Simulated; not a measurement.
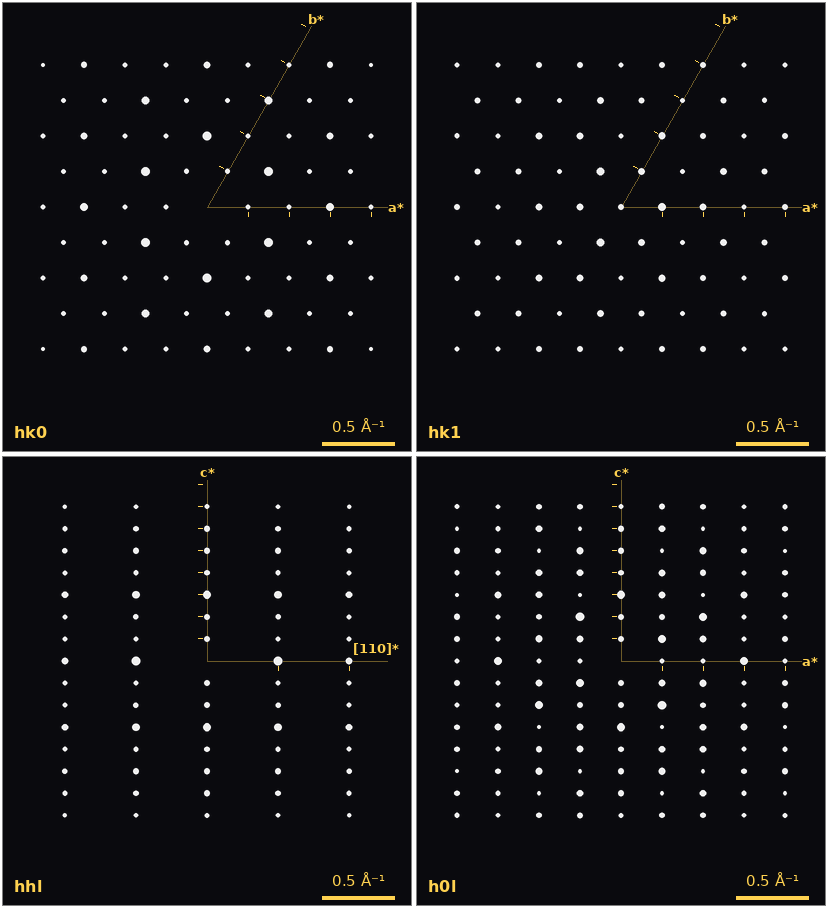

Four undistorted layers of reciprocal space, calculated for a single crystal (X-rays, kinematic |F|², B = 0.5 Å²). Tick marks count the reciprocal lattice steps of the conventional cell along each axis.

> What cell do the layers give?

a* = 0.285, b* = 0.285, c* = 0.153 Å⁻¹, γ* = 60°; the cell is trigonal with a = 4.05 Å, c = 6.53 Å (hexagonal axes).

> Which reflection conditions do the layers show?

Reflections are present only under these conditions. hkl: no condition; hk0: no condition; h0l: no condition; hhl: no condition; 00l: no condition. The lattice is primitive (P).

> Which space groups fit?

The intensities have Laue symmetry -3m (the hk0 layer shows 6mm, hk1 shows 3m). With these conditions the candidates are P321 (No. 150), P3m1 (No. 156), P-3m1 (No. 164). Diffraction geometry alone does not choose among them; the structure has P-3m1. The compound is ThCu2P2. Structure: coordinates from a relaxation at fixed volume with DFT PBE, scalar-relativistic, plane waves, PAW.

A run of the PBE fixed-volume relaxation behind this (5 atoms in its input) took 7.7 s (wall time) on 4 threads of Arm Neoverse V2. Launch command: `dft run input.yaml --threads 4 --pin off --max-ram 6144MiB --backend cpu --events-out ev --progress --plain --runs-dir out`. The host was shared with other jobs. The program was a development build.
